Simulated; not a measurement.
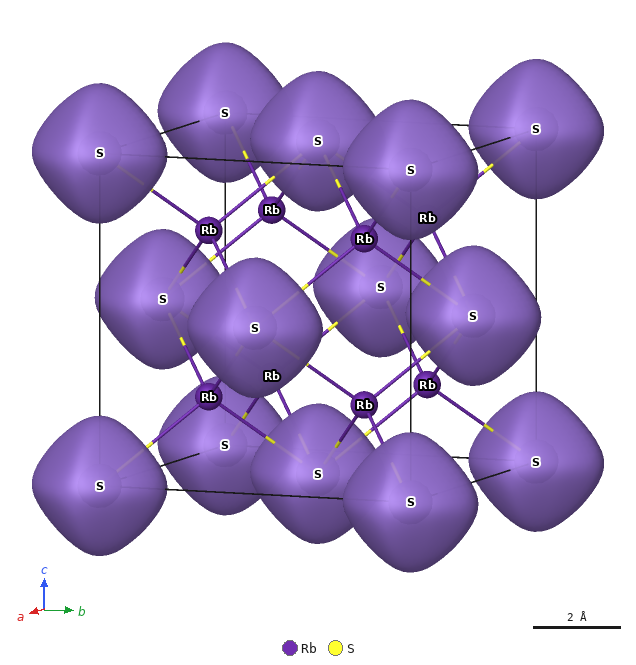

Rb2S. Isosurface of the ELF at 0.65 (purple), seen slightly off an axis. Core shells and regions of very low density are left out. Sticks mark near contacts.

Space group Fm-3m.

Method: DFT PBEsol, scalar-relativistic, plane waves, PAW.

Core electrons are frozen (PAW), and the valence fields are smoothed inside the atomic spheres.

```yaml
crystal:
  lattice:
    - [7.74924, 0.00000, 0.00000]
    - [0.00000, 7.74924, 0.00000]
    - [0.00000, 0.00000, 7.74924]
  atoms:
    - { symbol: Rb, position: [0.25000, 0.25000, 0.25000] }
    - { symbol: Rb, position: [0.75000, 0.75000, 0.25000] }
    - { symbol: Rb, position: [0.75000, 0.25000, 0.75000] }
    - { symbol: Rb, position: [0.25000, 0.75000, 0.75000] }
    - { symbol: Rb, position: [0.75000, 0.25000, 0.25000] }
    - { symbol: Rb, position: [0.25000, 0.75000, 0.25000] }
    - { symbol: Rb, position: [0.25000, 0.25000, 0.75000] }
    - { symbol: Rb, position: [0.75000, 0.75000, 0.75000] }
    - { symbol: S, position: [0.00000, 0.00000, 0.00000] }
    - { symbol: S, position: [0.50000, 0.50000, 0.00000] }
    - { symbol: S, position: [0.50000, 0.00000, 0.50000] }
    - { symbol: S, position: [0.00000, 0.50000, 0.50000] }
```

Describe the localisation domains.

Answer. The surface consists of four regions wrapped around S (the valence shell of each), counted in one cell of 12 atoms. Any copies at cell faces, edges or corners count once.

Values along the shortest contacts:
Rb–S (3.36 Å): the ELF peaks at about 0.85 in the valence shell of S, 0.9 Å from its nucleus, and drops to about 0.05 between the two atoms: an ionic contact with no shared pair.

Timing: the PBEsol single point behind this (3 atoms in its input) took 1.9 s (wall time) on one thread of Intel Xeon 6975P-C (Granite Rapids), with a peak memory of 0.43 GiB. Launch command: `dft run input.yaml --threads 1 --pin off --max-ram 2048MiB --backend cpu --events-out ev --progress --plain --runs-dir out`. The host was shared, and the program was a development build.
